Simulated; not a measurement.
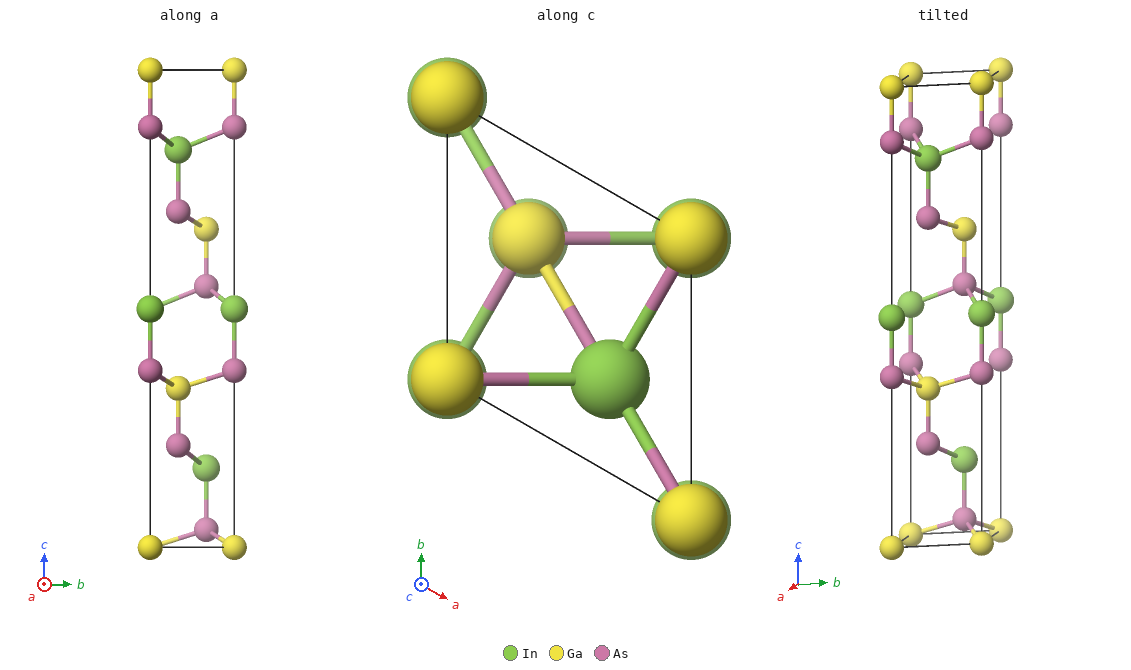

The crystal in a ball-and-stick representation, seen along the a axis, along the c axis and slightly off an axis. Thin lines show the conventional unit cell, with boundary atoms drawn in all their periodic places.

### Count the atoms and give the formula.

InGaAs2. The cell holds 3 In, 3 Ga, 6 As, counting shared atoms by their share.

### To which lattice type does it belong?

Rhombohedral (trigonal R) lattice; the crystal system is trigonal.

### What does the coordination shell of Ga look like?

Each Ga has four As in a tetrahedral arrangement.

The initial geometry was a structure listed in the Materials Project, with elements exchanged, so it need not be a known form of the compound. The final geometry of a relaxation with DFT r2SCAN, scalar-relativistic, plane waves, PAW is shown.

Timing: the r2SCAN cell relaxation behind this (4 atoms in its input) needed 4.2 min of wall time on 2 threads of Arm Neoverse V2, with a peak memory of 1 GiB. The host was shared, and the program was a development build.
